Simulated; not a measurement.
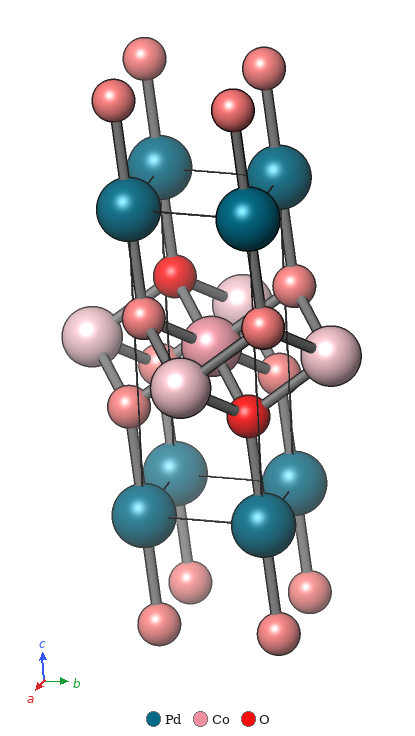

The image is a ball-and-stick drawing of a crystal, viewed slightly off an axis. The outline marks the cell (the run's own, in a reduced setting). Atoms of adjacent cells appear where they bond to atoms in the box, in fainter colours.

```
CELL_PARAMETERS angstrom
-1.42428 2.46692 0.00000
1.42428 2.46692 0.00000
0.00000 1.64462 -5.96746
ATOMIC_POSITIONS crystal
Pd 0.00000 0.00000 0.00000
Co 0.50000 0.50000 0.50000
O 0.11215 0.11215 0.66355
O 0.88785 0.88785 0.33645
```

Computed with DFT, PAW plane waves, PBE+U. Settings: 420 eV cutoff, k-points about 0.37 Å⁻¹ apart, Fermi-Dirac smearing of 0.1 eV, U = 6.21 eV and J = 0.56 eV on Co d, U = 4.39 eV and J = 0.52 eV on Pd d, collinear spins.

Question: What are the atomic charges by Bader's partition?

Answer: Co +1.45 e; Pd +0.43 e; O -0.94 e.

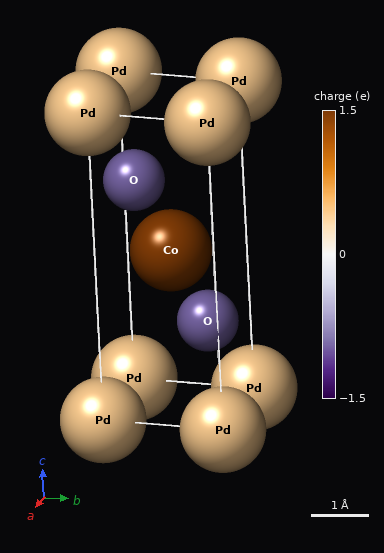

The atoms coloured by those charges.

The structure is a structure as deposited in the Crystallography Open Database, scaled to 100.4 % of the listed volume; no relaxation was done. It went into a calculation with the program.

At this level of theory the cell isn't at rest (compressed, at 5 GPa), so its distances can differ from those at equilibrium, the more so the softer the solid.

The run behind this (4 atoms in its input) took 3.1 min (wall time) on one thread (processor not recorded). The program was a development build.
